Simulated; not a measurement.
**Al$_{2}$O$_{3}$: density, localisation and related maps**

The calculation's input:

```
crystal:
  lattice:
    - [2.38025, 1.3742379782, 4.3318666667]
    - [-2.38025, 1.3742379782, 4.3318666667]
    - [0.0, -2.7484759565, 4.3318666667]
  atoms:
    - { symbol: Al, position: [0.85216, 0.85216, 0.85216] }
    - { symbol: Al, position: [0.64784, 0.64784, 0.64784] }
    - { symbol: Al, position: [0.14784, 0.14784, 0.14784] }
    - { symbol: Al, position: [0.35216, 0.35216, 0.35216] }
    - { symbol: O, position: [0.05668, 0.75, 0.44332] }
    - { symbol: O, position: [0.75, 0.44332, 0.05668] }
    - { symbol: O, position: [0.44332, 0.05668, 0.75] }
    - { symbol: O, position: [0.94332, 0.25, 0.55668] }
    - { symbol: O, position: [0.25, 0.55668, 0.94332] }
    - { symbol: O, position: [0.55668, 0.94332, 0.25] }
hamiltonian:
  xc: pbe
  pseudopotentials: { kind: paw }
kpoints:
  mp_grid: { grid: [7, 7, 7] }
scf:
  occupations: { method: fermi_dirac, width: 0.05 }
output:
  forces: true
  stress: true
  eigenvalues: true
  write_density: true
  write_potential: true
  elf: true
  volumetric_format: npy
```

Command:

```sh
dft run input.yaml --threads 4 --pin off --max-ram 11264MiB --backend cpu --events-out ev --progress --plain --runs-dir out
```

Below, planes, directions and counts refer to the conventional cell (a = 4.76 Å, b = 4.76 Å, c = 13.00 Å, α = 90.00°, β = 90.00°, γ = 120.00°).

Space group R-3c; computed pressure about 7 GPa in this cell.

Level of theory: Kohn-Sham DFT of a periodic cell, PBE, built-in PAW.

In a PAW calculation such maps are meaningful between the atoms, not at the nuclei.

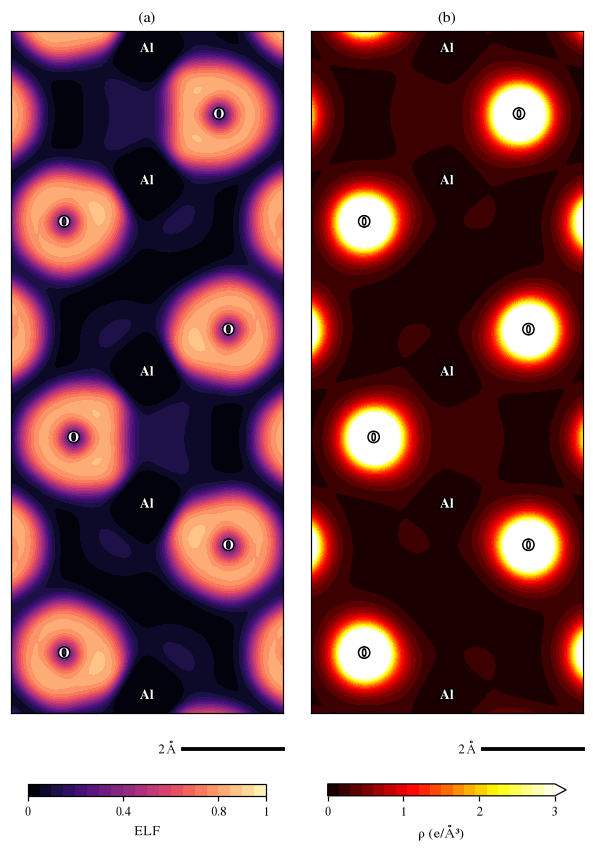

Figure 1. (a) ELF; (b) valence electron density on the (100) plane of the conventional cell.

### Describe what can be read from this map.

- Atoms in the plane: Al and O.
- Al–O (1.85 Å): the density is about 0.65 e/Å³ at the midpoint; the ELF peaks at about 0.85 in the valence shell of O, 0.7 Å from its nucleus, and is about 0.80 at the midpoint.
- Al–O (1.97 Å): the density is about 0.51 e/Å³ at the midpoint; the ELF peaks at about 0.85 in the valence shell of O, 0.7 Å from its nucleus, and is about 0.75 at the midpoint.
- Between the atoms the lowest density in this plane is 0.03 e/Å³.

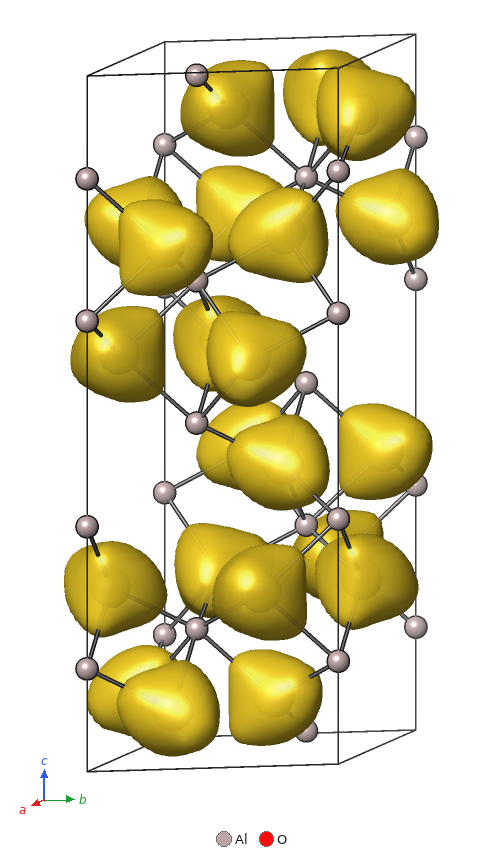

Figure 2. Isosurface of the ELF at 0.7 (yellow), seen slightly off an axis. Only the valence region is drawn (cores and ρ < 0.01 e/Å³ removed). Sticks mark near contacts.

### Identify the bonds, lone pairs and shells in this picture.

The surface consists of 18 regions on O in which the atom's valence shell and bonds are merged, counted in one cell of 30 atoms. Any copies at cell faces, edges or corners count once.

### Does the calculation make it a metal, or give it a gap?

It is gapped, with a Kohn–Sham gap of 6.2 eV at the computed k-points (the band edges may lie off the mesh, which would make the gap smaller).

Time and hardware: a run of the PBE single point behind this (10 atoms in its input) needed 2.8 s of wall time on 4 threads of Arm Neoverse V1, with a peak memory of 0.43 GiB. The host was shared, so the time is rough. The program was a development build.
